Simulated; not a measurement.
# Si8O15 (cell with a defect): what the fields show

Input

```
crystal:
  lattice:
    - [-5.0262973975, 5.0262973975, 0.0]
    - [5.0262973975, 5.0262973975, 0.0]
    - [0.0, 0.0, -7.3717410235]
  atoms:
    - { symbol: Si, position: [0.5010449865, 0.005841909, 0.5005933405], spin: 1.0 }
    - { symbol: Si, position: [1.0, 0.0, 0.0] }
    - { symbol: Si, position: [1.0, 0.5, 0.5] }
    - { symbol: Si, position: [0.5, 0.5, 0.0] }
    - { symbol: Si, position: [0.742486915, 0.2486376268, 0.2536007695], spin: 1.0 }
    - { symbol: Si, position: [0.25, 0.25, 0.75] }
    - { symbol: Si, position: [0.25, 0.75, 0.25] }
    - { symbol: Si, position: [0.75, 0.75, 0.75] }
    - { symbol: O, position: [0.0787606955, 0.1712393045, 0.875] }
    - { symbol: O, position: [0.0787606955, 0.6712393045, 0.375] }
    - { symbol: O, position: [0.5787606955, 0.6712393045, 0.875] }
    - { symbol: O, position: [0.6712393045, 0.4212393045, 0.125] }
    - { symbol: O, position: [0.1712393045, 0.4212393045, 0.625] }
    - { symbol: O, position: [0.1712393045, 0.9212393045, 0.125] }
    - { symbol: O, position: [0.6712393045, 0.9212393045, 0.625] }
    - { symbol: O, position: [0.8287606955, 0.0787606955, 0.125] }
    - { symbol: O, position: [0.3287606955, 0.0787606955, 0.625] }
    - { symbol: O, position: [0.3287606955, 0.5787606955, 0.125] }
    - { symbol: O, position: [0.8287606955, 0.5787606955, 0.625] }
    - { symbol: O, position: [0.9212393045, 0.3287606955, 0.375] }
    - { symbol: O, position: [0.4212393045, 0.3287606955, 0.875] }
    - { symbol: O, position: [0.4212393045, 0.8287606955, 0.375] }
    - { symbol: O, position: [0.9212393045, 0.8287606955, 0.875] }
  host:
    lattice:
      - [-2.5131486988, 2.5131486988, 3.6858705117]
      - [2.5131486988, -2.5131486988, 3.6858705117]
      - [2.5131486988, 2.5131486988, -3.6858705117]
    atoms:
      - { symbol: Si, position: [0.0, 0.0, 0.0] }
      - { symbol: Si, position: [0.75, 0.25, 0.5] }
      - { symbol: O, position: [0.375, 0.217478609, 0.342478609] }
      - { symbol: O, position: [0.967478609, 0.625, 0.842478609] }
      - { symbol: O, position: [0.782521391, 0.125, 0.157521391] }
      - { symbol: O, position: [0.875, 0.032521391, 0.657521391] }
basis:
  ecutwfc: 420
  xc_grid: 2
kpoints:
  mp_grid: { grid: [2, 2, 2], shift: [0.5, 0.5, 0.5] }
hamiltonian:
  xc: pbe
scf:
  occupations: { method: gaussian, width: 0.02 }
  lower_state_search: "off"
output:
  forces: true
  stress: false
  eigenvalues: true
  populations: true
  charged_corrections:
    defect_position: [0.5787607, 0.1712393, 0.375]
    epsilon: [[3.8795, 0.0, 0.0], [0.0, 3.8795, 0.0], [0.0, 0.0, 4.0911]]
  write_density: true
  write_potential: true
  elf: true
  volumetric_format: npy
magnetization:
  spin_polarized: true
relax:
  adjacent_minimum: "off"
  f_tol: 0.03
  max_steps: 40
```

Run with:

```sh
dft run input.yaml --threads 8 --pin off --max-ram 16384MiB --backend cpu --events-out ev --progress --plain --runs-dir out
```

The fields are those of the relaxed geometry.

The program warned that a starting moment wasn't kept; spin-polarised, but the moments vanished.

Method: DFT PBE, scalar-relativistic, plane waves, PAW.

Core electrons are frozen (PAW), and the valence fields are smoothed inside the atomic spheres.

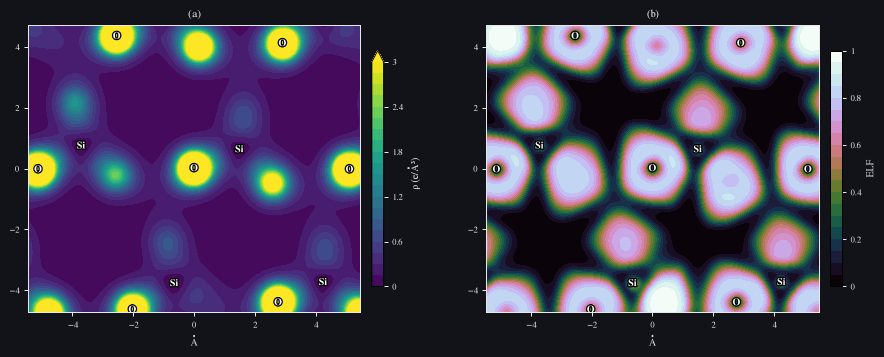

Figure 1. (a) valence pseudo-density; (b) ELF on the (111) plane of the calculation cell.

Describe what can be read from this map.

The plane passes through Si and O nuclei. Atoms just off the plane (Si, 0.9 Å away and O, 0.3 Å away) can leave unmarked features too. Si–O (1.64 Å): ρ at the midpoint is about 1.2 e/Å³; the ELF peaks at about 0.85 between the atoms (a shared but strongly polarised pair). The density dies away to nearly zero in the voids. The ELF also peaks beside O, away from the bonds: lone-pair regions.

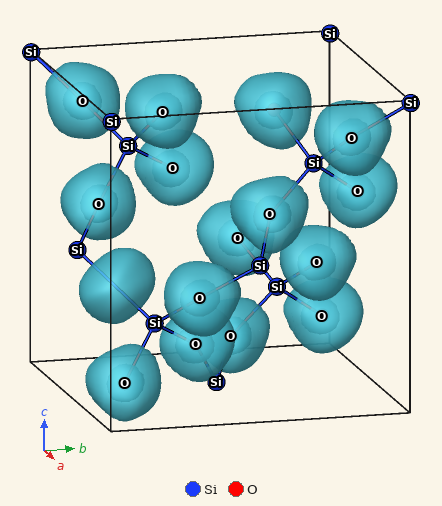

Figure 2. Isosurface of the electron localisation function at 0.75 (cyan), seen slightly off an axis. Core shells and regions of very low density are left out. Sticks mark near contacts.

Identify the bonds, lone pairs and shells in this picture.

At this value the surface marks out one region between bonded Si–Si atoms (shared pairs) and 15 regions on O in which the atom's valence shell and bonds are merged, counted in one cell of 23 atoms. Any copies at cell faces, edges or corners count once. Profiles from the grid: Si–O (1.62 Å): the ELF peaks at about 0.85 between the atoms; a shared but strongly polarised pair. Si–Si (2.53 Å): the ELF peaks at about 1 between the atoms; a covalent bond.

Does the calculation give a band gap?

It is gapped, with a Kohn–Sham gap of 5.7 eV on the k-point mesh, an upper bound to the gap of this method.

Time and hardware: the PBE relaxation behind this (23 atoms in its input) took 53 s on 8 threads of Arm Neoverse V1, with a peak memory of 1.3 GiB. The machine was shared, and the program was a development build.
